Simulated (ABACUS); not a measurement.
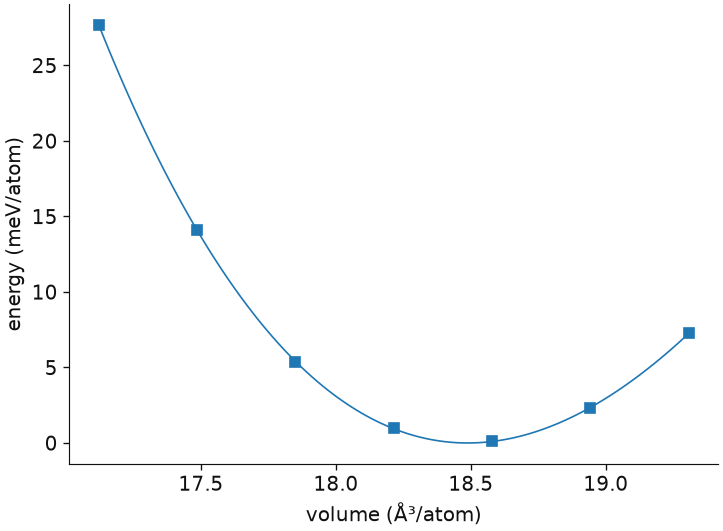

Plotted: energy against volume for MnHg, space group Pm-3m (No. 221).

Cell as given: a = 3.315 Å, b = 3.315 Å, c = 3.315 Å, α = 90.00°, β = 90.00°, γ = 90.00°; 2 atoms.

Calculation (ABACUS 3.10.1): DFT in plane waves or numerical atomic orbitals with pseudopotentials, collinear spins; energies at scaled volumes of the given cell, shape and fractions fixed, counted from the fit's minimum, third-order Birch-Murnaghan fit. Level: PBE, collinear spin.

- k mesh: 8×8×8
- occupations: Fermi–Dirac
- smearing width: 0.05 eV
- potentials: PseudoDojo NC SR 0.4.1 PBE standard
- wave cutoff: 1320 eV
- density cutoff: 5279 eV
- program settings: basis pw

Tabulate the plotted points.

```tsv
volume (Å³/atom)	energy (meV/atom)
17.12	27.66
17.49	14.11
17.85	5.34
18.21	0.96
18.58	0.15
18.94	2.30
19.31	7.29
```

Keep in mind: spin-orbit coupling left out, heavy elements.

Cost: 8 timed runs behind this (PBE equation of state; inputs of 2 atoms) took 40 s to 5.4 min of wall time each (median 47 s), on 4 MPI ranks of Intel Xeon Platinum 8259CL (Skylake/Cascade Lake). Launch command: `OMP_NUM_THREADS=1 mpirun -np 4 abacus > log`. The hosts were shared, so the times are rough.
